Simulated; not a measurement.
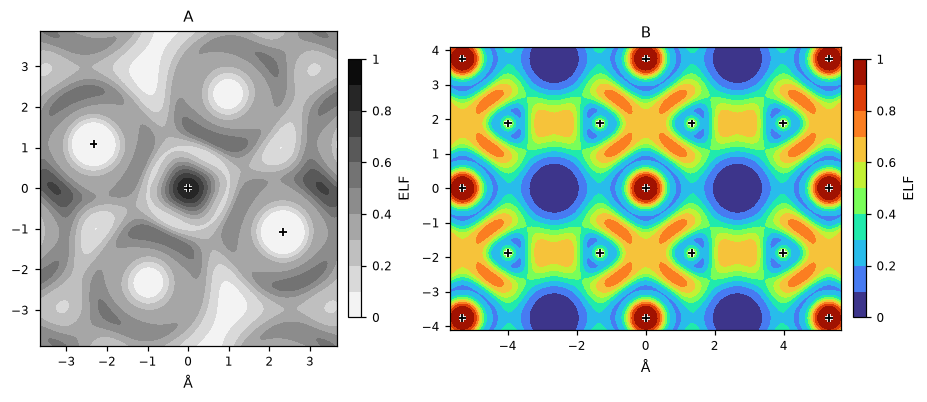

The ELF of 2 systems, each on a plane through atoms (crosses mark nuclei in the plane).

Level of theory: DFT PBEsol, scalar-relativistic, plane waves, PAW.

System 1: CoSi₂, the (110) plane of the conventional cell. Space group Fm-3m; computed without spin polarisation.

```xyz
12
Lattice="5.3125 0.0000 0.0000 0.0000 5.3125 0.0000 0.0000 0.0000 5.3125" Properties=species:S:1:pos:R:3 pbc="T T T"
Co    2.6563    0.0000    2.6563
Co    2.6563    2.6563    0.0000
Co    0.0000    2.6563    2.6563
Co    0.0000    0.0000    0.0000
Si    3.9844    1.3281    3.9844
Si    3.9844    3.9844    1.3281
Si    1.3281    3.9844    3.9844
Si    1.3281    1.3281    1.3281
Si    1.3281    1.3281    3.9844
Si    1.3281    3.9844    1.3281
Si    3.9844    3.9844    3.9844
Si    3.9844    1.3281    1.3281
```

System 2: FeSb₂, the (111) plane of the conventional cell. Space group Pnnm; changed on purpose from its base cell (volume × 1.03, shape and atoms relaxed); computed pressure about −3 GPa in this cell; computed without spin polarisation.

```
Fe Sb
1.0
     5.81587    0.00000    0.00000
     0.00000    6.48834    0.00000
     0.00000    0.00000    3.15889
Fe Sb
2 4
Direct
  0.00000 0.00000 0.00000
  0.50000 0.50000 0.50000
  0.19166 0.64631 0.00000
  0.80834 0.35369 0.00000
  0.69166 0.85369 0.50000
  0.30834 0.14631 0.50000
```

Which map belongs to which system?

Panel A is system 2, FeSb₂: the plane holds Fe and Sb. Fe–Sb (2.57 Å): the ELF is about 0.45 at the midpoint. Panel B is system 1, CoSi₂: the plane holds Co and Si. Co–Si (2.30 Å): the ELF peaks at about 0.75 in the valence shell of Si, 0.9 Å from its nucleus, and is about 0.50 at the midpoint.

Wall time of the runs with 6 atoms in the input: PBEsol single point, 9.8 s on 2 threads of Arm Neoverse V1; PBEsol fixed-volume relaxation, 51 s on 2 threads of Intel Xeon 6975P-C (Granite Rapids). Launch command: `dft run input.yaml --threads 2 --pin off --max-ram 5120MiB --backend cpu --events-out ev --progress --plain --runs-dir out`. Each time covers all that its run computed. The hosts were shared, and the program was a development build.
